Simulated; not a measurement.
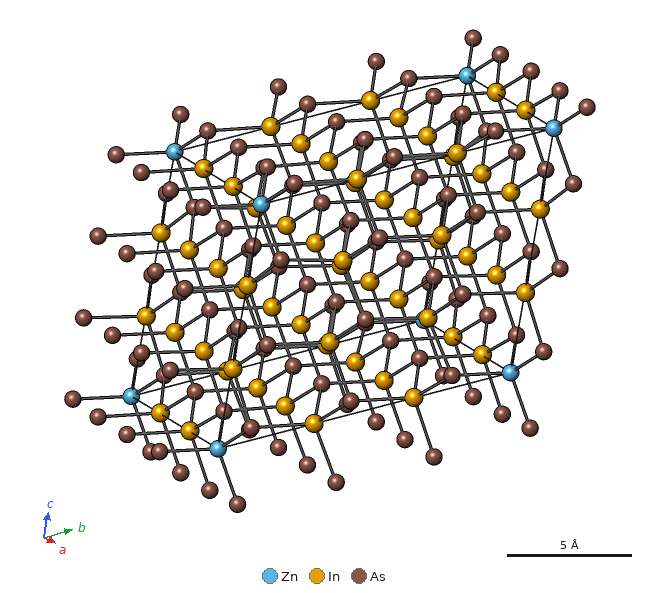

The image is a ball-and-stick drawing of a crystal, viewed slightly off an axis. Lines trace the edges of the simulation cell. Some atoms of the next cells are drawn as well.

Sticks mark As–In up to 3.31 Å, As–Zn up to 3.11 Å (cut-off distances).

The composition is ZnIn26As27.

To which atoms is each In bonded?

Answer. Four As in a tetrahedral arrangement at about 2.6 Å.

Describe the environment of the Zn atoms.

Answer. Four As in a tetrahedral arrangement at about 2.5 Å.

Does the bonding give isolated units, chains, sheets or a framework?

Answer. The bonds build a three-dimensional framework.

It goes back to a structure as deposited in the Crystallography Open Database, repeated into a supercell with a point defect put in. The atoms were relaxed in a fixed cell with the program, DFT, PBE, plane-wave PAW, scalar-relativistic, frozen cores.

The run behind this (54 atoms in its input) needed 1.9 min on 4 threads of Intel Xeon 6975P-C (Granite Rapids), with a peak memory of 4.7 GiB. The host was shared, and the program was a development build.
